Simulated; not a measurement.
Take the following structure.

```
In P
1.0
     6.07560    0.00000    0.00000
     0.00000    6.07560    0.00000
     0.00000    0.00000    6.07560
In P
4 4
Direct
  0.00000 0.00000 0.00000
  0.00000 0.50000 0.50000
  0.50000 0.00000 0.50000
  0.50000 0.50000 0.00000
  0.25000 0.25000 0.25000
  0.25000 0.75000 0.75000
  0.75000 0.25000 0.75000
  0.75000 0.75000 0.25000
```

**Give a crystallographic description of this input.**

The material is InP. The atoms follow space group F-43m (No. 216); the Bravais lattice is face-centred cubic. This arrangement goes by the name zinc blende (sphalerite type). With Z = 4, the cell contains 4 In, 4 P. Each In atom has four P in a tetrahedral arrangement at 2.63 Å around it. Each P has four In in a tetrahedral arrangement at 2.63 Å. The bonds build a three-dimensional framework.

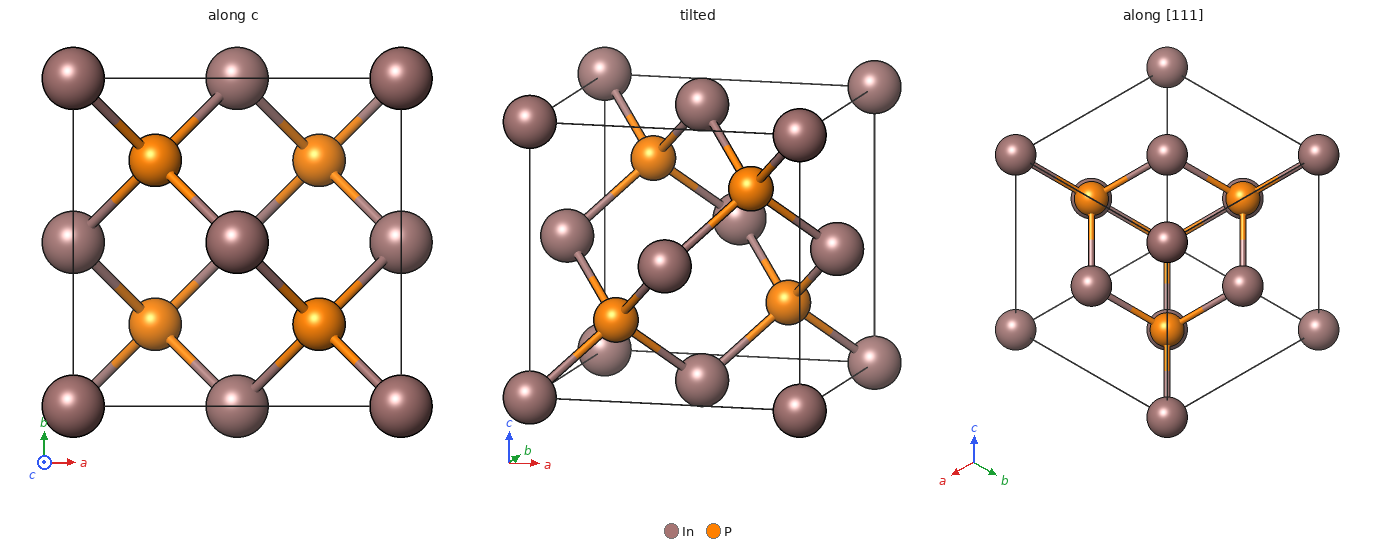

Ball-and-stick drawing of the structure, looking along the c axis, slightly off an axis and along [111]. One conventional unit cell is framed, with atoms on its boundary repeated.

The structure comes from a structure as deposited in the Crystallography Open Database. Earlier steps of the study may have refined or changed the cell and positions. The program was used for an electronic-structure calculation on it.

The PBE phonon run behind this needed 24 s of wall time on one thread of Arm Neoverse V1, with a peak memory of 0.54 GiB. Launch command: `dft run input.yaml --threads 1 --pin off --max-ram 3072MiB --backend cpu --events-out ev --progress --plain --runs-dir out`. The host was shared, and the program was a development build.
